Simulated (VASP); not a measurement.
**Energy of Zr along an even scaling of the cell**

System: Zr (Fm-3m, 1 atom in the cell).
Method: Kohn-Sham DFT of a periodic cell, PBE, VASP PAW PBE potentials, recommended, no spin polarisation (VASP 6.6.1).

The 7 runs differ only in the geometry, by an even scaling of the cell at fixed fractional positions. The structure derives from an entry of the Crystallography Open Database.

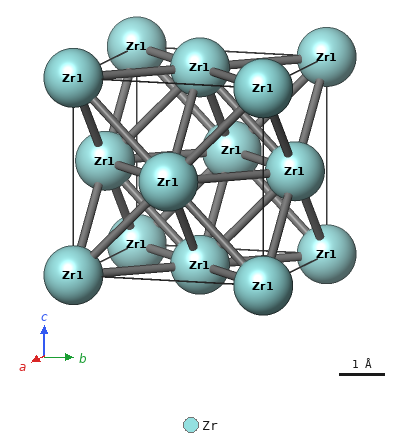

Figure 1. The structure of run 4 (ball-and-stick view of the cell 4 times as large as that of the calculation, set on its symmetry axes, seen slightly off an axis; atoms are numbered from 1 in the order of the input).

**INCAR of run 4**
```
  PREC = Accurate
  ENCUT = 520
  EDIFF = 1E-7
  ISMEAR = -1
  SIGMA = 0.05
  LREAL = False
  LASPH = True
  NELM = 60
  ALGO = Normal
  ISIF = 2
  LWAVE = False
  LCHARG = False
  GGA = PE
  NBANDS = 12
```

**KPOINTS of run 4**
```
Automatic mesh
0
Gamma
  10 10 10
```

**POSCAR of run 4**
```
Zr
1.0
    0.0000000000      2.2550000000      2.2550000000
    2.2550000000      0.0000000000      2.2550000000
    2.2550000000      2.2550000000      0.0000000000
Zr
1
Direct
    0.0000000000      0.0000000000      0.0000000000
```

Command:
```bash
cat potpaw_PBE.64/Zr_sv/POTCAR > POTCAR
mpirun -np 1 vasp_std > vasp.out
```

Run 2 has the same physical settings and fractional positions; its lattice vectors (Å) are:
```
   0.000000    2.224523    2.224523
   2.224523    0.000000    2.224523
   2.224523    2.224523    0.000000
```

**Results, with one run withheld**

| run | volume per atom (Å³) | free energy per atom, from the lowest run given (meV) | pressure (GPa) |
| --- | --- | --- | --- |
| 1 | 21.557 | 38.60 | 7.60 |
| 2 | 22.016 | ? | ? |
| 3 | 22.475 | 7.66 | 3.19 |
| 4 | 22.933 | 1.15 | 1.24 |
| 5 | 23.392 | 0.00 | −0.56 |
| 6 | 23.851 | 3.85 | −2.23 |
| 7 | 24.309 | 12.26 | −3.77 |

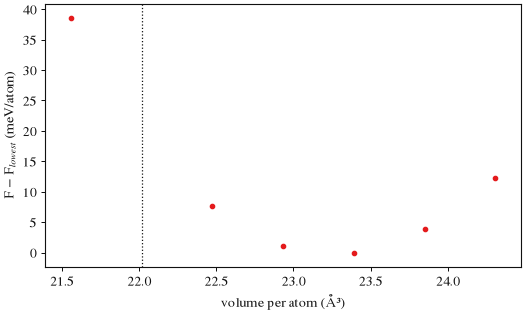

Figure 2. Free energy per atom of the runs given; the dotted line marks run 2.

What should run 2 give?

A cubic polynomial in V^(−2/3) (the Birch–Murnaghan form), fitted to the 6 runs given, misses them by at most 0.01 meV per atom. With x = V^(−2/3) − 0.12345 Å⁻², it reads F = 0.33931 + 1435.4 x + 9.6685e+05 x² − 4.2488e+06 x³ (meV per atom). At run 2 it gives 19.99 meV per atom, and the run itself gives 19.97. The slope of the fit gives a pressure −dF/dV of 5.37 GPa there, and the run prints 5.30 GPa. The two needn't agree exactly: the fit is approximate, and the printed stress carries an error of its own. The fit has its minimum at 23.263 Å³ per atom, where V d²F/dV² gives 90 GPa: the bulk modulus at this level, since symmetry fixes the shape and the positions.

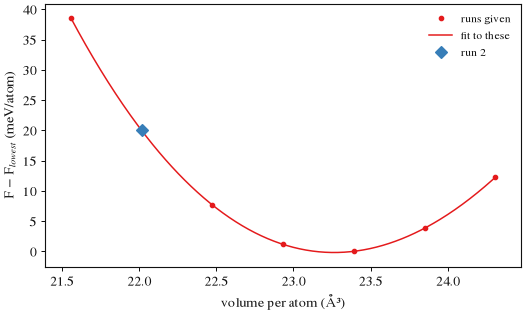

Figure 3. The fit and the withheld run.

**OSZICAR and lines of OUTCAR (run 2)**
```
N       E                     dE             d eps       ncg     rms          rms(c)
DAV:   1     0.872184149531E+02    0.87218E+02   -0.69461E+03  1128   0.101E+03
DAV:   2    -0.552536594384E+01   -0.92744E+02   -0.90120E+02  1292   0.271E+02
DAV:   3    -0.869419514970E+01   -0.31688E+01   -0.31311E+01  1700   0.426E+01
DAV:   4    -0.876949452125E+01   -0.75299E-01   -0.75241E-01  1324   0.621E+00
DAV:   5    -0.877052555870E+01   -0.10310E-02   -0.10310E-02  1636   0.614E-01    0.113E+01
DAV:   6    -0.851042637280E+01    0.26010E+00   -0.35082E-01  1224   0.557E+00    0.463E+00
DAV:   7    -0.846409873671E+01    0.46328E-01   -0.19675E-01  1344   0.399E+00    0.714E-01
DAV:   8    -0.846751890945E+01   -0.34202E-02   -0.12609E-02  1312   0.129E+00    0.952E-02
DAV:   9    -0.846751712167E+01    0.17878E-05   -0.42705E-04  1456   0.179E-01    0.232E-02
DAV:  10    -0.846751419907E+01    0.29226E-05   -0.13003E-05  1360   0.376E-02    0.755E-03
DAV:  11    -0.846750916459E+01    0.50345E-05   -0.23321E-06  1656   0.136E-02    0.214E-03
DAV:  12    -0.846750901938E+01    0.14521E-06   -0.17337E-08   860   0.149E-03    0.964E-04
DAV:  13    -0.846750898948E+01    0.29900E-07   -0.10380E-08   696   0.118E-03
   1 F= -.84675090E+01 E0= -.84615695E+01  d E =-.118789E-01
[... from OUTCAR:]
  free energy    TOTEN  =        -8.46750899 eV
  energy without entropy =       -8.45563007  energy(sigma->0) =       -8.46156953
 E-fermi :   9.5209     XC(G=0): -11.3383     alpha+bet :-16.8548
  free  energy   TOTEN  =        -8.4675089895 eV
  energy  without entropy=       -8.4556300740  energy(sigma->0) =       -8.46156953
```

Wall time of the runs: PBE equation of state (5 runs), 7.6 to 11 s each; PBE single point, 9.5 s. They ran on one MPI rank of Intel Xeon Platinum 8488C (Sapphire Rapids). This isn't a like-for-like benchmark. The hosts were shared with other jobs.
